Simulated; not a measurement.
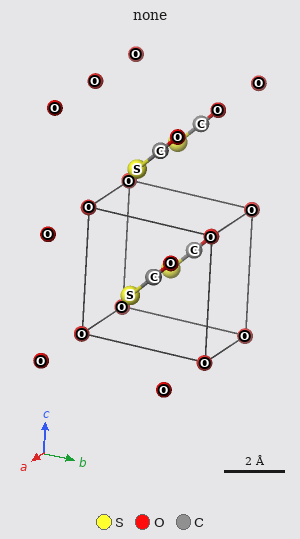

Crystalline CSO (set up in R3m), relaxed (cell and atoms) with several dispersion corrections. The picture shows the result with none. A ball-and-stick model of the cell of the calculation, repeated 2 × 1 × 2 with one cell outlined, seen slightly off an axis.

Computed with an electronic-structure code: PBEsol, built-in PAW. (plane-wave cutoff 420 eV; k-point mesh 7 × 7 × 7; occupations fermi-dirac; smearing width 0.05 eV; no spin polarisation; cell and atoms relaxed; force threshold 0.01 eV/Å)

```
dispersion correction  volume (Å³/atom)  a (Å)
                 none            24.543  4.263
                   D4            20.714  4.012
               D3(BJ)            20.190  3.976
           D3(BJ)-ATM                 ?      ?
```

### Estimate the missing row from the others, and compare with the calculation.

With D3(BJ)-ATM the volume falls between D3(BJ) (20.190) and D4 (20.714). The calculation gives 20.385 Å³/atom (a = 3.989 Å). In order of volume: D3(BJ) < D3(BJ)-ATM < D4 < none; the spread is 21.6 %.

Whether another phase lies lower wasn't checked.

Timing: 4 timed runs behind this (inputs of 3 atoms) took 21 to 30 s of wall time each, on 2 threads of Arm Neoverse V2. For example: PBEsol cell relaxation, 21 s; PBEsol+D3(BJ) cell relaxation, 27 s; PBEsol+D4 cell relaxation, 30 s. Each time covers all that its run computed. The hosts were shared, so the times are rough. The program was a development build.
